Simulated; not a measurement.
System BaF₂ (space group Fm-3m, No. 225); source of the atomic positions: the input geometry of an electronic-structure calculation (not necessarily at equilibrium).

```cif
data_structure
_symmetry_space_group_name_H-M 'Fm-3m'
_symmetry_Int_Tables_number 225
_cell_length_a 6.2257
_cell_length_b 6.2257
_cell_length_c 6.2257
_cell_angle_alpha 90.000
_cell_angle_beta 90.000
_cell_angle_gamma 90.000
_cell_volume 241.31
loop_
_atom_site_label
_atom_site_type_symbol
_atom_site_symmetry_multiplicity
_atom_site_Wyckoff_symbol
_atom_site_fract_x
_atom_site_fract_y
_atom_site_fract_z
_atom_site_occupancy
Ba1 Ba 4 a 0.00000 0.00000 0.00000 1
F1 F 8 c 0.25000 0.75000 0.75000 1
```

Bonds are taken as Ba–F below 3 Å. Simplification: prune 0- and 1-connected atoms, fold 2-connected ones into links.

What net does this leave?

The result is a binodal (4,8)-connected, three-periodic net: F is a 4-connected node; Ba is an 8-connected node, in the ratio 2:1. It is the flu net, known from fluorite. It is a single net, without interpenetration.

```csv
node,links,point symbol,coordination sequence
F,4,4⁶,4 22 24 82
Ba,8,4¹²·6¹²·8⁴,8 12 48 42
```

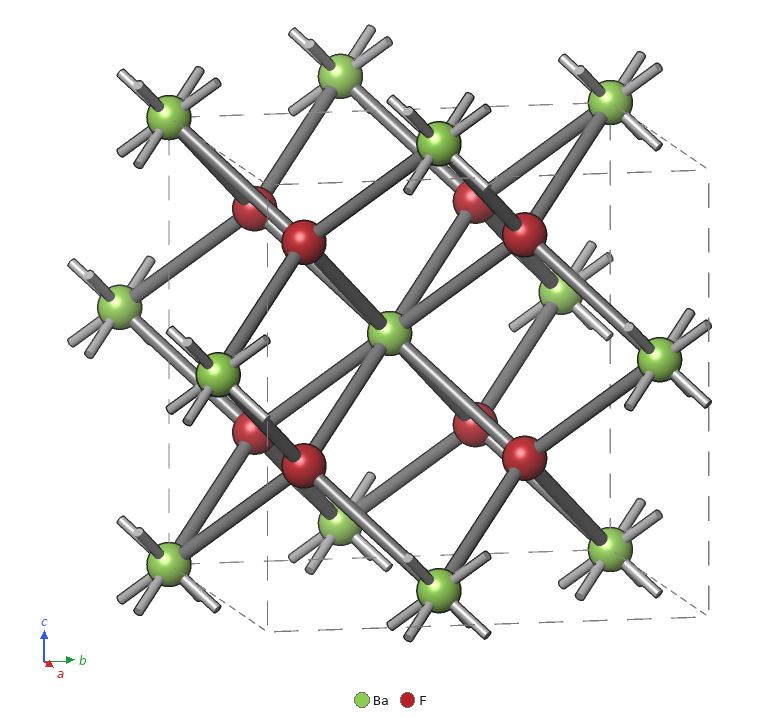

Nodes are coloured by element. Short stubs are edges that leave the cut-out.

The calculation behind this (3 atoms in its input) took 28 s of wall time on one thread (processor not recorded). The program was a development build.
